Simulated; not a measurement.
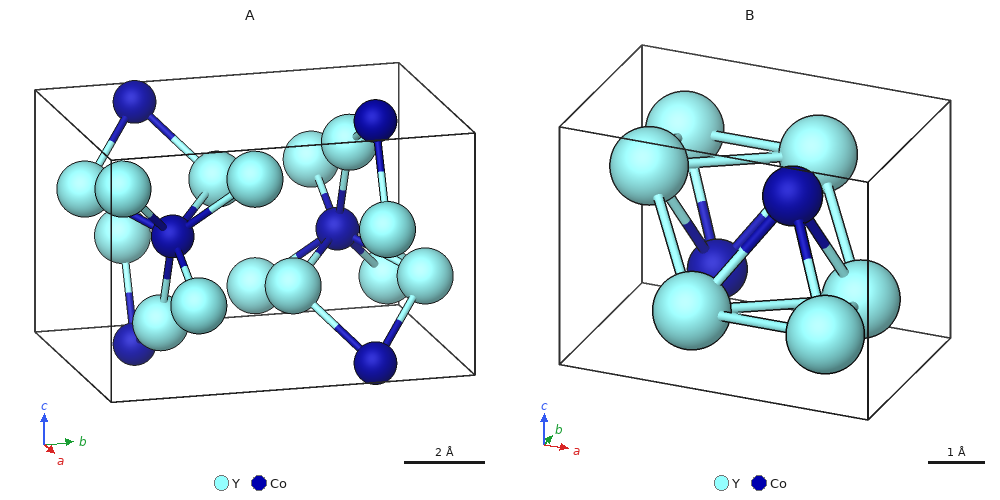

Two structures of Y3Co, each relaxed to rest (conventional cells in solid outline, small ones repeated, not to one scale). Method: DFT PBE, scalar-relativistic, plane waves, PAW, without spin polarisation (spin-restricted runs, not always the ground states).

### State the structure in each panel.

A: 16 atoms a cell on a primitive orthorhombic lattice, Pnma. B: 8 atoms a cell on a primitive hexagonal lattice, P6_3/mmc.

### Which has the lower energy, and by how much?

A is lower, by 315 meV/atom at this level of theory (energies at zero smearing). Volumes: A 26.0, B 25.5 Å³/atom.

One or both may be structure types tried for this composition rather than known phases.

Of two timed runs behind this (PBE cell relaxation), the shorter took 92 s of wall time and the longer 3.1 min, on 1 to 8 threads of Arm Neoverse V2 or Intel Xeon 6975P-C (Granite Rapids). Shared hosts; development build.
